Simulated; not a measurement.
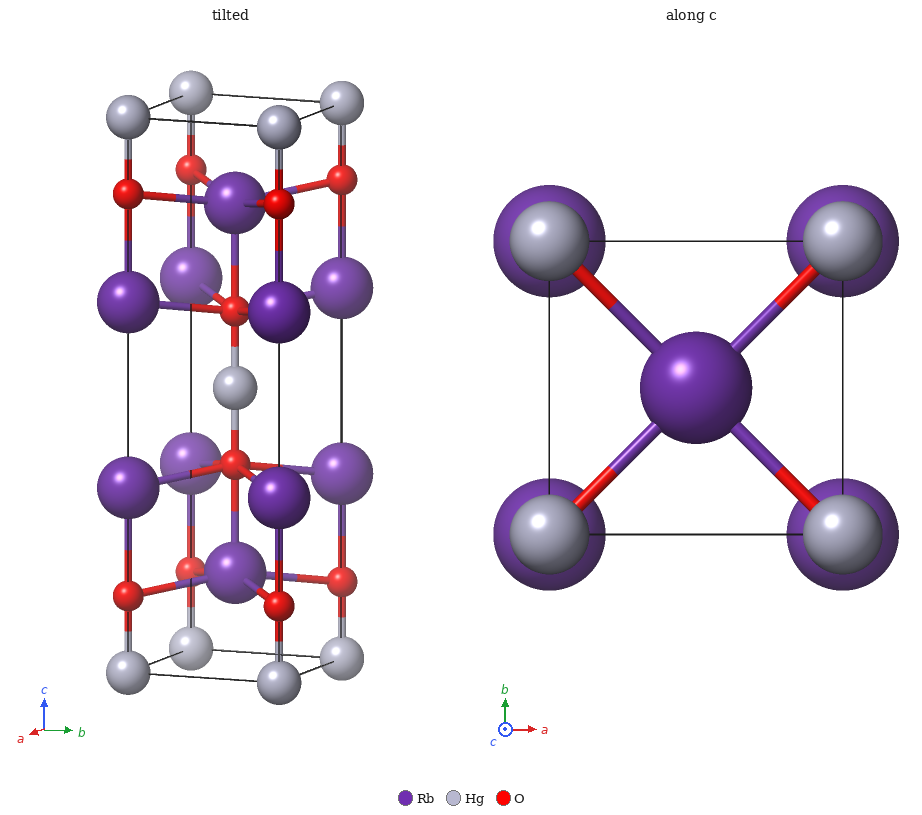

The image is a ball-and-stick drawing of a crystal, viewed slightly off an axis and along the c axis. The parallelepiped is the conventional unit cell.

Rb$_{2}$HgO$_{2}$, space group I4/mmm (No. 139), a = 4.136 Å, b = 4.136 Å, c = 14.243 Å, α = 90.00°, β = 90.00°, γ = 90.00°. Starting structure: a structure as deposited in the Crystallography Open Database. Earlier steps of the study may have refined or changed the cell and positions. It went into a calculation with the program.

This one geometry was computed with an electronic-structure code (DFT, plane waves, PAW) at six levels of theory: PBE, LDA, PBE0, dielectric-dependent PBE0 (fraction 1/eps_inf of PBE), HSE06 and r2SCAN0. It was relaxed beforehand with r2SCAN.

Question: Which level gives the highest pressure at this volume, and what does that say about its equilibrium volume?

Answer: Highest: PBE (1.8 GPa), which points to the largest equilibrium volume. Lowest, with the smallest volume: LDA (-2.9 GPa). Levels within 0.5 GPa of each other can't be told apart.

Question: How does the band gap change with the level of theory?

Answer: LDA: a gap of 2.07 eV, direct; PBE: a gap of 2.24 eV, direct; HSE06: a gap of 3.55 eV, indirect; PBE0: a gap of 4.28 eV, indirect; r2SCAN0: a gap of 4.45 eV, indirect; dielectric-dependent PBE0 (fraction 1/eps_inf of PBE): a gap of 4.88 eV, indirect.

Question: Collect the results in a table.

Answer:
| level | cutoff (eV) | k-mesh of the run's cell | gap (eV) | pressure (GPa) |
| --- | --- | --- | --- | --- |
| PBE | 420 | 8×8×8 | 2.24 | 1.8 |
| LDA | 420 | 8×8×8 | 2.07 | -2.9 |
| PBE0 | 420 | 6×6×6 | 4.28 | 0.2 |
| dielectric-dependent PBE0 (fraction 1/eps_inf of PBE) | 420 | 6×6×6 | 4.88 | -0.2 |
| HSE06 | 420 | 6×6×6 | 3.55 | 0.3 |
| r2SCAN0 | 500 | 6×6×6 | 4.45 | -0.9 |

Gaps are taken on the k-mesh, the band path or extra points of each run.
